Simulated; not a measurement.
# Si: geometry relaxation (part 2 of 3)

Si (slab, 15 atoms in the cell); DFT PBE, scalar-relativistic, plane waves, PAW, no spin polarisation; cutoff 420 eV, 4×5×1 k-mesh, Gaussian smearing of 0.1 eV. The structure derives from an entry of the Crystallography Open Database. The input holds or restrains some coordinates. It belongs to a series of runs on one base structure; here: Si vacancy, atoms relaxed.

Geometry of the input (Å; fractional positions):
```
7.6805  0.0000  0.0000
0.0000  5.4309  0.0000
0.0000  0.0000  23.7604
Si 0.2500  0.0000  0.3788
Si 0.7500  0.0000  0.3788
Si 0.0000  0.2500  0.3788
Si 0.5000  0.2500  0.3788
Si 0.0000  0.5000  0.4596
Si 0.5000  0.5000  0.4596
Si 0.2500  0.7500  0.4596
Si 0.7500  0.7500  0.4596
Si 0.2500  0.0000  0.5404
Si 0.7500  0.0000  0.5404
Si 0.0000  0.2500  0.5404
Si 0.5000  0.2500  0.5404
Si 0.5000  0.5000  0.6212
Si 0.2500  0.7500  0.6212
Si 0.7500  0.7500  0.6212
```

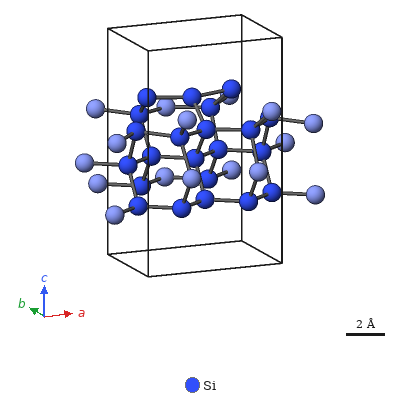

**Figure 1.** The geometry at step 7 of the log (ball-and-stick view of the cell of the calculation, with the vacuum cut short, seen slightly off an axis; neighbours outside the cell are drawn fainter).

## What the program printed, continued
```
SCF iter   1: F=—  HF=-9528.047368 eV  |F-HF|=—  |Δ(HF+E_count)|=         —  Δρ=3.08e-3  dr2=1.94e-1  ethr=3.83e-4  p=0.042 e·Å  D=7.61e-3 V/Å  ΔV_dip=-0.18 eV  dr2_dipole=8.53e-3  V_vac-E_F(+/−)=4.61/4.79 eV  ⟨swp⟩=1.4  Hψ=1616  notcnv=0  defer=67
efield: sawtooth ramp at fractional position 0.9800 (handed on by an earlier solve), width 0.0400; the density the first Hamiltonian is built on has a dipole p = 0.042 e·Å; the dipole correction subtracts the counter field D = 7.61e-3 V/Å, which shifts the + side's vacuum level by -0.18 eV against the − side's; the planar-averaged density in the ramp window peaks in size at 3.4e-8 e/Å³
preconditioner: auto → LDOS  [metal: Δε(μ)=0.045 eV  Ē_g=6.932 eV  σ=0.100 eV  W_gap=0.25  n_scr=86 (ndim 8)  ℏωp=9.1 eV  f_vac=0.590  D(μ)=9.44/eV (n_scr^D=32)  β→1.0]
SCF iter   2: F=—  HF=-9528.028021 eV  |F-HF|=—  |Δ(HF+E_count)|=   1.93e-2  Δρ=1.57e-3  dr2=7.79e-2  ethr=3.23e-4  p=0.077 e·Å  D=1.40e-2 V/Å  ΔV_dip=-0.33 eV  dr2_dipole=1.14e-2  V_vac-E_F(+/−)=4.45/4.79 eV  ⟨swp⟩=2.9  Hψ=642  notcnv=0  defer=67
SCF iter   3: F=—  HF=-9528.016130 eV  |F-HF|=—  |Δ(HF+E_count)|=   1.19e-2  Δρ=3.53e-4  dr2=3.65e-3  ethr=1.30e-4  p=0.052 e·Å  D=9.58e-3 V/Å  ΔV_dip=-0.23 eV  dr2_dipole=4.70e-4  V_vac-E_F(+/−)=4.56/4.78 eV  ⟨swp⟩=2.0  Hψ=550  notcnv=0  defer=67
SCF iter   4: F=—  HF=-9528.015938 eV  |F-HF|=—  |Δ(HF+E_count)|=   1.91e-4  Δρ=8.60e-5  dr2=1.62e-4  ethr=6.09e-6  p=0.056 e·Å  D=1.02e-2 V/Å  ΔV_dip=-0.24 eV  dr2_dipole=2.89e-6  V_vac-E_F(+/−)=4.54/4.78 eV  ⟨swp⟩=2.0  Hψ=604  notcnv=0  defer=67
SCF iter   5: F=-9528.015963 eV  HF=-9528.015971 eV  |F-HF|=8.63e-6  |Δ(HF+E_count)|=   3.28e-5  Δρ=2.72e-5  dr2=2.17e-5  ethr=1.67e-7  p=0.056 e·Å  D=1.02e-2 V/Å  ΔV_dip=-0.24 eV  dr2_dipole=5.19e-7  V_vac-E_F(+/−)=4.54/4.78 eV  ⟨swp⟩=17.0  Hψ=2844  notcnv=0
SCF 4 converged in 5 iterations: F = -9528.015963 eV  dr2 = 2.17e-5
  greatest PAW one-centre occupation: 0.699 electrons in one spin orbital (limit 2), on the Si atom at site 14 (counted from 0), in its partial waves of l = 0
relax step   4: F+E_penalty+E_count = -9528.01596261 eV  Δ(F+E_penalty+E_count) = -4.126e-1 eV  max|allowed force component| = 4.792e-1 eV/Å  Δτ_max = 0.1939 Å  (5 SCF iters, dr2 threshold 1.00e-4 eV, accepted)
SCF iter   1: F=—  HF=-9528.325992 eV  |F-HF|=—  |Δ(HF+E_count)|=         —  Δρ=2.55e-3  dr2=1.63e-1  ethr=2.65e-3  p=0.056 e·Å  D=1.02e-2 V/Å  ΔV_dip=-0.24 eV  dr2_dipole=2.38e-2  V_vac-E_F(+/−)=4.52/4.77 eV  ⟨swp⟩=4.1  Hψ=1246  notcnv=0  defer=60
efield: sawtooth ramp at fractional position 0.9800 (handed on by an earlier solve), width 0.0400; the density the first Hamiltonian is built on has a dipole p = 0.056 e·Å; the dipole correction subtracts the counter field D = 1.02e-2 V/Å, which shifts the + side's vacuum level by -0.24 eV against the − side's; the planar-averaged density in the ramp window peaks in size at 8.7e-8 e/Å³
preconditioner: auto → LDOS  [metal: Δε(μ)=0.051 eV  Ē_g=6.948 eV  σ=0.100 eV  W_gap=0.27  n_scr=86 (ndim 8)  ℏωp=9.1 eV  f_vac=0.595  D(μ)=8.94/eV (n_scr^D=32)  β→1.0]
SCF iter   2: F=—  HF=-9528.325237 eV  |F-HF|=—  |Δ(HF+E_count)|=   7.55e-4  Δρ=1.62e-3  dr2=1.01e-1  ethr=2.72e-4  p=0.086 e·Å  D=1.57e-2 V/Å  ΔV_dip=-0.37 eV  dr2_dipole=8.91e-3  V_vac-E_F(+/−)=4.40/4.78 eV  ⟨swp⟩=3.1  Hψ=816  notcnv=0  defer=61
SCF iter   3: F=—  HF=-9528.304545 eV  |F-HF|=—  |Δ(HF+E_count)|=   2.07e-2  Δρ=3.41e-4  dr2=3.18e-3  ethr=1.68e-4  p=0.059 e·Å  D=1.07e-2 V/Å  ΔV_dip=-0.25 eV  dr2_dipole=2.11e-4  V_vac-E_F(+/−)=4.52/4.77 eV  ⟨swp⟩=2.1  Hψ=536  notcnv=0  defer=61
SCF iter   4: F=—  HF=-9528.304175 eV  |F-HF|=—  |Δ(HF+E_count)|=   3.70e-4  Δρ=6.93e-5  dr2=1.10e-4  ethr=5.30e-6  p=0.061 e·Å  D=1.11e-2 V/Å  ΔV_dip=-0.26 eV  dr2_dipole=9.44e-6  V_vac-E_F(+/−)=4.51/4.77 eV  ⟨swp⟩=2.0  Hψ=670  notcnv=0  defer=58
SCF iter   5: F=-9528.304202 eV  HF=-9528.304208 eV  |F-HF|=5.88e-6  |Δ(HF+E_count)|=   3.23e-5  Δρ=2.11e-5  dr2=1.44e-5  ethr=1.67e-7  p=0.060 e·Å  D=1.10e-2 V/Å  ΔV_dip=-0.26 eV  dr2_dipole=2.26e-6  V_vac-E_F(+/−)=4.51/4.77 eV  ⟨swp⟩=16.8  Hψ=2767  notcnv=0
SCF 5 converged in 5 iterations: F = -9528.304202 eV  dr2 = 1.44e-5
  greatest PAW one-centre occupation: 0.691 electrons in one spin orbital (limit 2), on the Si atom at site 14 (counted from 0), in its partial waves of l = 0
relax step   5: F+E_penalty+E_count = -9528.30420166 eV  Δ(F+E_penalty+E_count) = -2.882e-1 eV  max|allowed force component| = 3.639e-1 eV/Å  Δτ_max = 0.1965 Å  (5 SCF iters, dr2 threshold 1.00e-4 eV, accepted)
SCF iter   1: F=—  HF=-9528.415895 eV  |F-HF|=—  |Δ(HF+E_count)|=         —  Δρ=2.35e-3  dr2=1.36e-1  ethr=2.50e-3  p=0.060 e·Å  D=1.10e-2 V/Å  ΔV_dip=-0.26 eV  dr2_dipole=1.85e-2  V_vac-E_F(+/−)=4.51/4.77 eV  ⟨swp⟩=4.0  Hψ=1167  notcnv=0  defer=65
efield: sawtooth ramp at fractional position 0.9800 (handed on by an earlier solve), width 0.0400; the density the first Hamiltonian is built on has a dipole p = 0.060 e·Å; the dipole correction subtracts the counter field D = 1.10e-2 V/Å, which shifts the + side's vacuum level by -0.26 eV against the − side's; the planar-averaged density in the ramp window peaks in size at 6.0e-8 e/Å³
preconditioner: auto → LDOS  [metal: Δε(μ)=0.051 eV  Ē_g=6.999 eV  σ=0.100 eV  W_gap=0.28  n_scr=86 (ndim 8)  ℏωp=9.1 eV  f_vac=0.601  D(μ)=9.73/eV (n_scr^D=34)  β→1.0]
SCF iter   2: F=—  HF=-9528.411947 eV  |F-HF|=—  |Δ(HF+E_count)|=   3.95e-3  Δρ=1.50e-3  dr2=7.95e-2  ethr=2.26e-4  p=0.088 e·Å  D=1.61e-2 V/Å  ΔV_dip=-0.38 eV  dr2_dipole=7.60e-3  V_vac-E_F(+/−)=4.40/4.78 eV  ⟨swp⟩=3.1  Hψ=786  notcnv=0  defer=67
SCF iter   3: F=—  HF=-9528.396500 eV  |F-HF|=—  |Δ(HF+E_count)|=   1.54e-2  Δρ=2.84e-4  dr2=1.76e-3  ethr=1.32e-4  p=0.063 e·Å  D=1.15e-2 V/Å  ΔV_dip=-0.27 eV  dr2_dipole=3.02e-5  V_vac-E_F(+/−)=4.50/4.78 eV  ⟨swp⟩=2.1  Hψ=561  notcnv=0  defer=67
SCF iter   4: F=—  HF=-9528.396305 eV  |F-HF|=—  |Δ(HF+E_count)|=   1.95e-4  Δρ=5.76e-5  dr2=7.59e-5  ethr=2.93e-6  p=0.063 e·Å  D=1.15e-2 V/Å  ΔV_dip=-0.27 eV  dr2_dipole=8.54e-6  V_vac-E_F(+/−)=4.50/4.77 eV  ⟨swp⟩=2.0  Hψ=677  notcnv=0  defer=66
SCF iter   5: F=-9528.396342 eV  HF=-9528.396339 eV  |F-HF|=2.59e-6  |Δ(HF+E_count)|=   3.38e-5  Δρ=1.68e-5  dr2=5.24e-6  ethr=1.26e-7  p=0.062 e·Å  D=1.14e-2 V/Å  ΔV_dip=-0.27 eV  dr2_dipole=5.32e-7  V_vac-E_F(+/−)=4.50/4.77 eV  ⟨swp⟩=18.8  Hψ=2711  notcnv=0
SCF 6 converged in 5 iterations: F = -9528.396342 eV  dr2 = 5.24e-6
  greatest PAW one-centre occupation: 0.686 electrons in one spin orbital (limit 2), on the Si atom at site 14 (counted from 0), in its partial waves of l = 0
relax step   6: F+E_penalty+E_count = -9528.39634170 eV  Δ(F+E_penalty+E_count) = -9.214e-2 eV  max|allowed force component| = 1.619e-1 eV/Å  Δτ_max = 0.1949 Å  (5 SCF iters, dr2 threshold 7.64e-5 eV, accepted)
SCF iter   1: F=—  HF=-9528.408910 eV  |F-HF|=—  |Δ(HF+E_count)|=         —  Δρ=9.57e-4  dr2=1.66e-2  ethr=2.22e-4  p=0.062 e·Å  D=1.14e-2 V/Å  ΔV_dip=-0.27 eV  dr2_dipole=2.34e-4  V_vac-E_F(+/−)=4.51/4.78 eV  ⟨swp⟩=3.0  Hψ=997  notcnv=0  defer=69
efield: sawtooth ramp at fractional position 0.9800 (handed on by an earlier solve), width 0.0400; the density the first Hamiltonian is built on has a dipole p = 0.062 e·Å; the dipole correction subtracts the counter field D = 1.14e-2 V/Å, which shifts the + side's vacuum level by -0.27 eV against the − side's; the planar-averaged density in the ramp window peaks in size at 3.4e-8 e/Å³
preconditioner: auto → LDOS  [metal: Δε(μ)=0.051 eV  Ē_g=7.004 eV  σ=0.100 eV  W_gap=0.28  n_scr=86 (ndim 8)  ℏωp=9.1 eV  f_vac=0.600  D(μ)=10.31/eV (n_scr^D=38)  β→1.0]
SCF iter   2: F=—  HF=-9528.406641 eV  |F-HF|=—  |Δ(HF+E_count)|=   2.27e-3  Δρ=4.27e-4  dr2=4.74e-3  ethr=2.77e-5  p=0.063 e·Å  D=1.15e-2 V/Å  ΔV_dip=-0.27 eV  dr2_dipole=1.15e-4  V_vac-E_F(+/−)=4.50/4.77 eV  ⟨swp⟩=2.0  Hψ=683  notcnv=0  defer=69
SCF iter   3: F=—  HF=-9528.405831 eV  |F-HF|=—  |Δ(HF+E_count)|=   8.09e-4  Δρ=9.84e-5  dr2=4.83e-4  ethr=7.91e-6  p=0.061 e·Å  D=1.12e-2 V/Å  ΔV_dip=-0.27 eV  dr2_dipole=7.69e-5  V_vac-E_F(+/−)=4.51/4.77 eV  ⟨swp⟩=2.0  Hψ=560  notcnv=0  defer=69
SCF iter   4: F=—  HF=-9528.405796 eV  |F-HF|=—  |Δ(HF+E_count)|=   3.49e-5  Δρ=2.83e-5  dr2=5.40e-5  ethr=8.06e-7  p=0.060 e·Å  D=1.10e-2 V/Å  ΔV_dip=-0.26 eV  dr2_dipole=9.72e-6  V_vac-E_F(+/−)=4.51/4.77 eV  ⟨swp⟩=2.3  Hψ=570  notcnv=0  defer=69
SCF iter   5: F=—  HF=-9528.405796 eV  |F-HF|=—  |Δ(HF+E_count)|=   2.87e-7  Δρ=1.20e-5  dr2=9.27e-6  ethr=9.01e-8  p=0.060 e·Å  D=1.10e-2 V/Å  ΔV_dip=-0.26 eV  dr2_dipole=2.79e-6  V_vac-E_F(+/−)=4.51/4.77 eV  ⟨swp⟩=2.4  Hψ=576  notcnv=0  defer=69
SCF iter   6: F=-9528.405796 eV  HF=-9528.405796 eV  |F-HF|=1.55e-7  |Δ(HF+E_count)|=   5.57e-7  Δρ=3.98e-6  dr2=5.34e-7  ethr=8.65e-9  p=0.060 e·Å  D=1.10e-2 V/Å  ΔV_dip=-0.26 eV  dr2_dipole=6.20e-8  V_vac-E_F(+/−)=4.51/4.77 eV  ⟨swp⟩=17.8  Hψ=2377  notcnv=0
SCF 7 converged in 6 iterations: F = -9528.405796 eV  dr2 = 5.34e-7
  greatest PAW one-centre occupation: 0.688 electrons in one spin orbital (limit 2), on the Si atom at site 14 (counted from 0), in its partial waves of l = 0
relax step   7: F+E_penalty+E_count = -9528.40579579 eV  Δ(F+E_penalty+E_count) = -9.454e-3 eV  max|allowed force component| = 5.009e-2 eV/Å  Δτ_max = 0.0576 Å  (6 SCF iters, dr2 threshold 5.19e-6 eV, accepted)
SCF iter   1: F=—  HF=-9528.408361 eV  |F-HF|=—  |Δ(HF+E_count)|=         —  Δρ=3.35e-4  dr2=3.46e-3  ethr=2.71e-5  p=0.060 e·Å  D=1.10e-2 V/Å  ΔV_dip=-0.26 eV  dr2_dipole=7.66e-4  V_vac-E_F(+/−)=4.51/4.77 eV  ⟨swp⟩=2.7  Hψ=874  notcnv=0  defer=69
efield: sawtooth ramp at fractional position 0.9800 (handed on by an earlier solve), width 0.0400; the density the first Hamiltonian is built on has a dipole p = 0.060 e·Å; the dipole correction subtracts the counter field D = 1.10e-2 V/Å, which shifts the + side's vacuum level by -0.26 eV against the − side's; the planar-averaged density in the ramp window peaks in size at 2.8e-8 e/Å³
preconditioner: auto → LDOS  [metal: Δε(μ)=0.035 eV  Ē_g=7.002 eV  σ=0.100 eV  W_gap=0.19  n_scr=86 (ndim 8)  ℏωp=9.1 eV  f_vac=0.600  D(μ)=10.28/eV (n_scr^D=38)  β→1.0]
SCF iter   2: F=—  HF=-9528.408053 eV  |F-HF|=—  |Δ(HF+E_count)|=   3.07e-4  Δρ=1.26e-4  dr2=3.54e-4  ethr=5.77e-6  p=0.058 e·Å  D=1.06e-2 V/Å  ΔV_dip=-0.25 eV  dr2_dipole=5.47e-6  V_vac-E_F(+/−)=4.52/4.77 eV  ⟨swp⟩=2.9  Hψ=716  notcnv=0  defer=69
SCF iter   3: F=—  HF=-9528.408020 eV  |F-HF|=—  |Δ(HF+E_count)|=   3.34e-5  Δρ=4.52e-5  dr2=9.98e-5  ethr=5.90e-7  p=0.058 e·Å  D=1.06e-2 V/Å  ΔV_dip=-0.25 eV  dr2_dipole=1.48e-5  V_vac-E_F(+/−)=4.52/4.77 eV  ⟨swp⟩=2.0  Hψ=566  notcnv=0  defer=69
SCF iter   4: F=—  HF=-9528.407963 eV  |F-HF|=—  |Δ(HF+E_count)|=   5.71e-5  Δρ=2.01e-5  dr2=2.12e-5  ethr=1.66e-7  p=0.058 e·Å  D=1.06e-2 V/Å  ΔV_dip=-0.25 eV  dr2_dipole=4.36e-6  V_vac-E_F(+/−)=4.52/4.77 eV  ⟨swp⟩=2.3  Hψ=582  notcnv=0  defer=69
SCF iter   5: F=—  HF=-9528.407962 eV  |F-HF|=—  |Δ(HF+E_count)|=   1.25e-6  Δρ=6.09e-6  dr2=2.26e-6  ethr=3.54e-8  p=0.058 e·Å  D=1.06e-2 V/Å  ΔV_dip=-0.25 eV  dr2_dipole=3.85e-7  V_vac-E_F(+/−)=4.52/4.77 eV  ⟨swp⟩=1.0  Hψ=333  notcnv=0  defer=69
SCF iter   6: F=-9528.407962 eV  HF=-9528.407962 eV  |F-HF|=4.47e-8  |Δ(HF+E_count)|=   1.06e-7  Δρ=1.58e-6  dr2=7.58e-8  ethr=1.67e-10  p=0.058 e·Å  D=1.06e-2 V/Å  ΔV_dip=-0.25 eV  dr2_dipole=7.50e-9  V_vac-E_F(+/−)=4.52/4.77 eV  ⟨swp⟩=13.9  Hψ=2539  notcnv=0
SCF 8 converged in 6 iterations: F = -9528.407962 eV  dr2 = 7.58e-8
relax step   8: F+E_penalty+E_count = -9528.40796169 eV  Δ(F+E_penalty+E_count) = -2.166e-3 eV  max|allowed force component| = 4.265e-2 eV/Å  Δτ_max = 0.0186 Å  (6 SCF iters, accepted)
SCF iter   1: F=—  HF=-9528.415136 eV  |F-HF|=—  |Δ(HF+E_count)|=         —  Δρ=1.13e-3  dr2=2.92e-2  ethr=7.66e-4  p=0.058 e·Å  D=1.06e-2 V/Å  ΔV_dip=-0.25 eV  dr2_dipole=4.68e-3  V_vac-E_F(+/−)=4.52/4.77 eV  ⟨swp⟩=3.0  Hψ=915  notcnv=0  defer=72
efield: sawtooth ramp at fractional position 0.9800 (handed on by an earlier solve), width 0.0400; the density the first Hamiltonian is built on has a dipole p = 0.058 e·Å; the dipole correction subtracts the counter field D = 1.06e-2 V/Å, which shifts the + side's vacuum level by -0.25 eV against the − side's; the planar-averaged density in the ramp window peaks in size at 2.4e-8 e/Å³
preconditioner: auto → LDOS  [metal: Δε(μ)=0.064 eV  Ē_g=7.015 eV  σ=0.100 eV  W_gap=0.34  n_scr=86 (ndim 8)  ℏωp=9.1 eV  f_vac=0.601  D(μ)=9.88/eV (n_scr^D=38)  β→1.0]
SCF iter   2: F=—  HF=-9528.412370 eV  |F-HF|=—  |Δ(HF+E_count)|=   2.77e-3  Δρ=4.73e-4  dr2=5.79e-3  ethr=4.87e-5  p=0.053 e·Å  D=9.75e-3 V/Å  ΔV_dip=-0.23 eV  dr2_dipole=1.75e-5  V_vac-E_F(+/−)=4.53/4.76 eV  ⟨swp⟩=2.3  Hψ=723  notcnv=0  defer=68
SCF iter   3: F=—  HF=-9528.411414 eV  |F-HF|=—  |Δ(HF+E_count)|=   9.55e-4  Δρ=1.40e-4  dr2=9.90e-4  ethr=9.65e-6  p=0.051 e·Å  D=9.36e-3 V/Å  ΔV_dip=-0.22 eV  dr2_dipole=9.94e-5  V_vac-E_F(+/−)=4.54/4.76 eV  ⟨swp⟩=2.2  Hψ=607  notcnv=0  defer=68
SCF iter   4: F=—  HF=-9528.411299 eV  |F-HF|=—  |Δ(HF+E_count)|=   1.15e-4  Δρ=4.87e-5  dr2=1.40e-4  ethr=1.65e-6  p=0.052 e·Å  D=9.40e-3 V/Å  ΔV_dip=-0.22 eV  dr2_dipole=3.04e-5  V_vac-E_F(+/−)=4.54/4.76 eV  ⟨swp⟩=2.3  Hψ=544  notcnv=0  defer=68
SCF iter   5: F=—  HF=-9528.411297 eV  |F-HF|=—  |Δ(HF+E_count)|=   2.08e-6  Δρ=1.62e-5  dr2=1.62e-5  ethr=2.33e-7  p=0.051 e·Å  D=9.33e-3 V/Å  ΔV_dip=-0.22 eV  dr2_dipole=1.63e-6  V_vac-E_F(+/−)=4.54/4.76 eV  ⟨swp⟩=1.9  Hψ=444  notcnv=0  defer=68
SCF iter   6: F=—  HF=-9528.411249 eV  |F-HF|=—  |Δ(HF+E_count)|=   4.83e-5  Δρ=5.57e-6  dr2=1.14e-6  ethr=2.70e-8  p=0.051 e·Å  D=9.33e-3 V/Å  ΔV_dip=-0.22 eV  dr2_dipole=2.03e-7  V_vac-E_F(+/−)=4.54/4.76 eV  ⟨swp⟩=2.8  Hψ=590  notcnv=0  defer=68
SCF iter   7: F=-9528.411249 eV  HF=-9528.411249 eV  |F-HF|=1.29e-7  |Δ(HF+E_count)|=   3.83e-7  Δρ=1.96e-6  dr2=8.99e-8  ethr=1.67e-10  p=0.051 e·Å  D=9.32e-3 V/Å  ΔV_dip=-0.22 eV  dr2_dipole=7.30e-10  V_vac-E_F(+/−)=4.54/4.76 eV  ⟨swp⟩=16.7  Hψ=2775  notcnv=0
SCF 9 converged in 7 iterations: F = -9528.411249 eV  dr2 = 8.99e-8
  greatest PAW one-centre occupation: 0.689 electrons in one spin orbital (limit 2), on the Si atom at site 14 (counted from 0), in its partial waves of l = 0
relax step   9: F+E_penalty+E_count = -9528.41124929 eV  Δ(F+E_penalty+E_count) = -3.288e-3 eV  max|allowed force component| = 3.865e-2 eV/Å  Δτ_max = 0.0782 Å  (7 SCF iters, accepted)
SCF converged after 7 iterations
Free energy (F): -9528.411249 eV
Harris-Foulkes:  -9528.411249 eV  (|F-HF|=1.29e-7)
Internal energy: -9528.361886 eV  (E = F + TS)
E sigma→0 (E₀):  -9528.386568 eV
Entropy (-TS):   -0.049363 eV (-3.291 meV/atom)
Fermi energy:    -1.327879 eV
Dipole field:    D = 0.009303 V/Å  (p = 0.050955 e·Å, saw-weighted, corrected)
Work function:   Φ+ = 4.5403 eV   Φ− = 4.7613 eV
Levels:          The Fermi level and band energies are counted from a zero that moves with the ramp; work functions are not
```

The PBE relaxation behind this (15 atoms in its input) needed 3.9 min of wall time on 2 threads of Intel Xeon Platinum 8259CL (Skylake/Cascade Lake), with a peak memory of 1.2 GiB. The command was `dft run input.yaml --threads 2 --pin off --max-ram 4423MiB --backend cpu --events-out ev --progress --plain --runs-dir out`. The host was shared, and the program was a development build.
